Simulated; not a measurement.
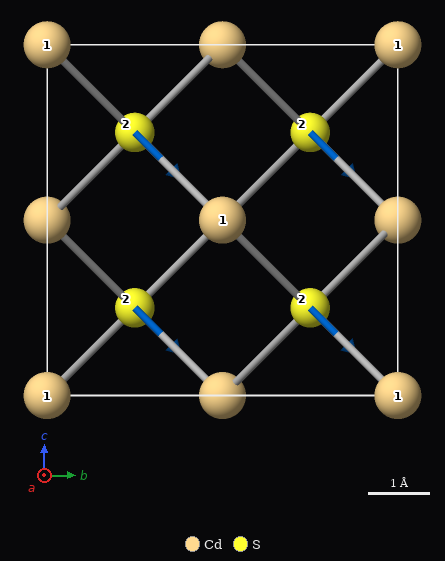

Energy scan for solid CdS (F-43m), in which the whole S sublattice is shifted rigidly, towards the nearest copy of atom 2 (S) at 4.115 Å, all else fixed. The picture shows the reference cell. The blue arrows give the direction of positive displacement. Style: ball-and-stick. Shown: the conventional cell (4 times the calculation's cell), along the a axis. Lengths and directions refer to the drawn axes.

Level of theory: DFT PBE, scalar-relativistic, plane waves, PAW. Set-up: plane-wave cutoff 420 eV; k-point mesh 8 × 8 × 8; occupations gaussian; smearing width 0.05 eV; no spin polarisation. Energies (free energies at the smearing named) are counted from the cell as listed in its source, which wasn't relaxed.

```
CELL_PARAMETERS angstrom
0.00000 2.91000 2.91000
2.91000 0.00000 2.91000
2.91000 2.91000 0.00000
ATOMIC_POSITIONS crystal
Cd 0.00000 0.00000 0.00000
S 0.75000 0.75000 0.75000
```

Q: What energies does the calculation give (the displacement: −0.3000, −0.2250, −0.1500, −0.0750, 0.0000, 0.0375, 0.0750, 0.1125, 0.1500, 0.1875, 0.2250, 0.2625, 0.3000 Å)?

A:
| displacement (Å) | ΔE (meV/cell) |
| --- | --- |
| −0.3000 | 252.6 |
| −0.2250 | 137.8 |
| −0.1500 | 59.9 |
| −0.0750 | 14.8 |
| 0.0000 | 0.0 |
| 0.0375 | 3.7 |
| 0.0750 | 14.8 |
| 0.1125 | 33.4 |
| 0.1500 | 59.9 |
| 0.1875 | 94.5 |
| 0.2250 | 137.8 |
| 0.2625 | 190.3 |
| 0.3000 | 252.6 |

Points that are alike by symmetry were computed once.

Of the computed points the lowest is at the displacement 0.00 Å, 0.0 meV/cell. The end points stand at 252.6 meV/cell (−0.30 Å) and 252.6 meV/cell (0.30 Å). A fit over the points gives a curvature at zero of about 5.2 eV/Å² per cell. The well is symmetric. At the highest point the shortest interatomic distance is 2.28 Å, against 2.52 Å in the reference. The distortion takes the space group from F-43m to Cm.

The computed profile (hollow markers are points alike by symmetry):

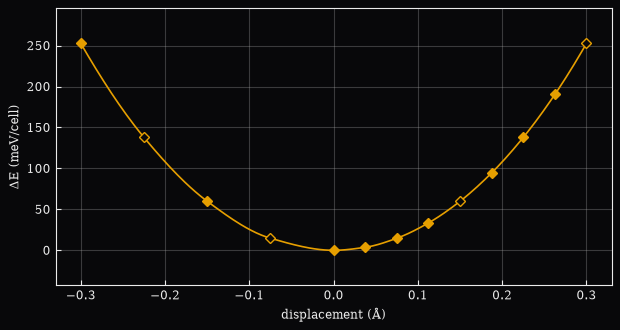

Timing: 9 of the runs behind this (PBE single point; inputs of 2 atoms) needed 2.9 to 14 s of wall time each (median 9.8 s), on one thread of Arm Neoverse V1. Launch command: `dft run input.yaml --threads 1 --pin off --max-ram 2560MiB --backend cpu --events-out ev --progress --plain --runs-dir out`. The hosts were shared, so the times are rough. The program was a development build.
